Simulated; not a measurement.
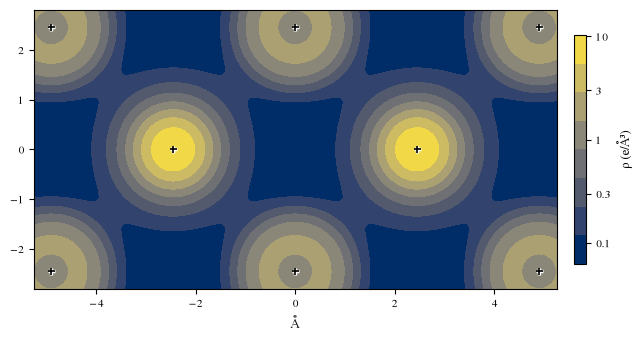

The valence pseudo-density on a plane through atoms (crosses mark nuclei in the plane).

These are results of DFT, PBEsol, PAW with the program's default frozen-core files, scalar-relativistic, not measurements.

Candidates:
A. CdI$_{2}$, a = 4.33 Å, b = 4.33 Å, c = 6.86 Å, α = 90.00°, β = 90.00°, γ = 120.00°. Space group P-3m1; changed on purpose from its base cell (equal xx and yy strain of +2 %, PAW files).
B. LaPb$_{3}$, a = 4.91 Å, b = 4.91 Å, c = 4.81 Å, α = 90.00°, β = 90.00°, γ = 90.00°. Space group P4/mmm; changed on purpose from its base cell (zz strain of -2 %, PAW files); computed without spin polarisation.
C. CdCl$_{2}$, a = 3.81 Å, b = 3.81 Å, c = 17.46 Å, α = 90.00°, β = 90.00°, γ = 120.00°. Space group R-3m; changed on purpose from its base cell (equal xx and yy strain of -1 %, PAW files).

> Which candidate gave the map?

Candidate B: LaPb$_{3}$ on the (001) plane of the conventional cell, which holds La and Pb.

Timing: 3 timed runs behind this (inputs of 3 to 4 atoms) needed 8.3 to 14 s of wall time each, on one thread of Arm Neoverse V1 or Intel Xeon 6975P-C (Granite Rapids). The hosts were shared, and the program was a development build.
